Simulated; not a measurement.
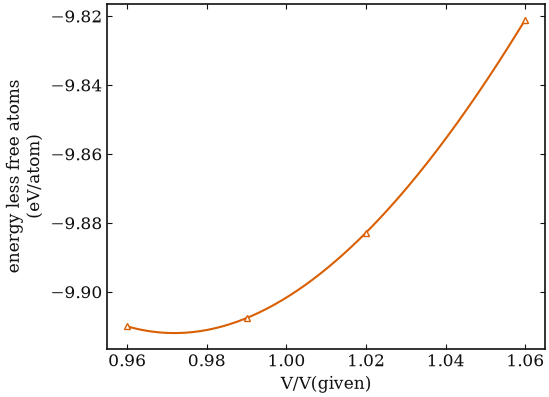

The figure shows the energy less free atoms against V/V(given).

Method: periodic Kohn-Sham DFT of a crystal at fixed atoms, scaled to the stated factor times the given cell; pressure positive in compression, energy less spherical unpolarised free atoms. Level: LDA.

**For which of these solids was it computed?**
A. NbH₂, Fm-3m (No. 225), 7.9 Å³/atom
B. NbRh₃, Pm-3m (No. 221), 14.3 Å³/atom
C. ZnO, P6_3mc (No. 186), 11.9 Å³/atom

B, NbRh₃: energy less free atoms from −9.9100 eV/atom to −9.8210 eV/atom. The others give: ZnO, energy less free atoms from −5.3108 eV/atom to −5.2514 eV/atom, V0 11.33 Å³/atom, B0 163 GPa; NbH₂, energy less free atoms from −6.4251 eV/atom to −6.3950 eV/atom.

For ZnO, limits of the calculation: the atomic fractions, and in a volume scan the shape, are frozen while scaling, which makes layered, chain and framework solids too stiff.

Timing: 17 timed runs behind this (inputs of 3 to 4 atoms) took 19 s to 2.2 min of wall time each (median 1.8 min), on one thread of Arm Neoverse V1 or Arm Neoverse V2. The hosts were shared, and the program was a development build.
